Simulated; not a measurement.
System: LiMg, space group P-6m2 (No. 187).

Input of the run:
```
crystal:
  lattice:
    - [3.0577267176, 0.0, 0.0]
    - [-1.5288633588, 2.6480690153, 0.0]
    - [0.0, 0.0, 4.944769669]
  atoms:
    - { symbol: Li, position: [0.0, 0.0, 0.0] }
    - { symbol: Mg, position: [0.6666666667, 0.3333333333, 0.5] }
basis:
  ecutwfc: 420
kpoints:
  mp_grid: { grid: [18, 18, 8] }
hamiltonian:
  xc: lda
scf:
  occupations: { method: fermi_dirac, width: 0.15 }
output:
  eigenvalues: true
phonons:
  method: dfpt
  eigenvectors: true
  qmesh: [3, 3, 2]
  temperatures: { t_max: 1000, t_step: 100 }
  qpath:
    path:
      - [[0.0, 0.0, 0.0], [0.5, 0.0, 0.0], [0.33333333, 0.33333333, 0.0], [0.0, 0.0, 0.0], [0.0, 0.0, 0.5], [0.5, 0.0, 0.5], [0.33333333, 0.33333333, 0.5], [0.0, 0.0, 0.5]]
      - [[0.5, 0.0, 0.5], [0.5, 0.0, 0.0]]
      - [[0.33333333, 0.33333333, 0.5], [0.33333333, 0.33333333, 0.0]]
    npoints: 8
```

Command:
```bash
dft run input.yaml --threads 2 --pin off --max-ram 6144MiB --backend cpu --events-out ev --progress --plain --runs-dir out
```

Method: harmonic phonon frequencies at the irreducible points of a q mesh with atoms at rest in the given cell, q in fractions of the reciprocal cell vectors, no long-range term at q = 0, imaginary frequencies are negative, the first points where there are many; plane waves with PAW datasets. Level: LDA, no spin polarisation.

wave cutoff 420 eV; k mesh 18×18×8; occupations Fermi–Dirac; smearing width 0.15 eV; pressure 0 GPa; phonon method linear response; q mesh 3×3×2.

Predict the phonon frequencies at several wave vectors (in fractions of the reciprocal vectors of the given cell).

No frequency is imaginary, so the structure is stable to these displacements at the wave vectors computed. The highest mode among the wave vectors computed lies at 320.0 cm⁻¹, at (0 0 0).

```
              at  frequency (cm⁻¹)
         (0 0 0)               0.0
         (0 0 0)               0.0
         (0 0 0)               0.0
         (0 0 0)             153.2
         (0 0 0)             153.2
         (0 0 0)             320.0
      (0 0 -0.5)              74.4
      (0 0 -0.5)              74.4
      (0 0 -0.5)             123.4
      (0 0 -0.5)             123.4
      (0 0 -0.5)             146.4
      (0 0 -0.5)             299.8
      (0 0.33 0)             105.8
      (0 0.33 0)             113.7
      (0 0.33 0)             216.7
      (0 0.33 0)             222.4
      (0 0.33 0)             277.1
      (0 0.33 0)             305.9
   (0 0.33 -0.5)             122.2
   (0 0.33 -0.5)             150.8
   (0 0.33 -0.5)             205.7
   (0 0.33 -0.5)             214.3
   (0 0.33 -0.5)             279.7
   (0 0.33 -0.5)             306.1
   (0.33 0.33 0)             148.3
   (0.33 0.33 0)             216.7
   (0.33 0.33 0)             229.2
   (0.33 0.33 0)             264.9
   (0.33 0.33 0)             288.1
   (0.33 0.33 0)             300.4
(0.33 0.33 -0.5)              96.8
(0.33 0.33 -0.5)             190.2
(0.33 0.33 -0.5)             226.5
(0.33 0.33 -0.5)             280.2
(0.33 0.33 -0.5)             284.8
(0.33 0.33 -0.5)             314.4
```

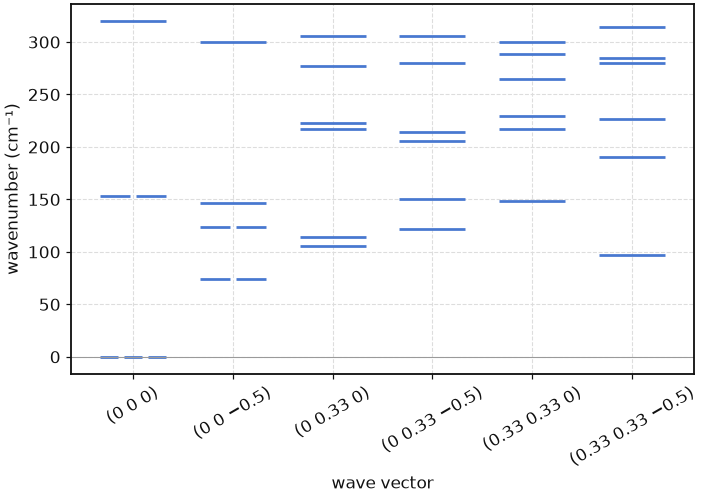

Imaginary frequencies are drawn as negative.

Keep in mind: levels loosely converged; metal sensitive to the k mesh.

Cost: the LDA phonon run behind this took 15 min of wall time on 2 threads of Intel Xeon at 2.5 GHz (Skylake/Cascade Lake), with a peak memory of 1 GiB. The host was shared with other jobs. The program was a development build.
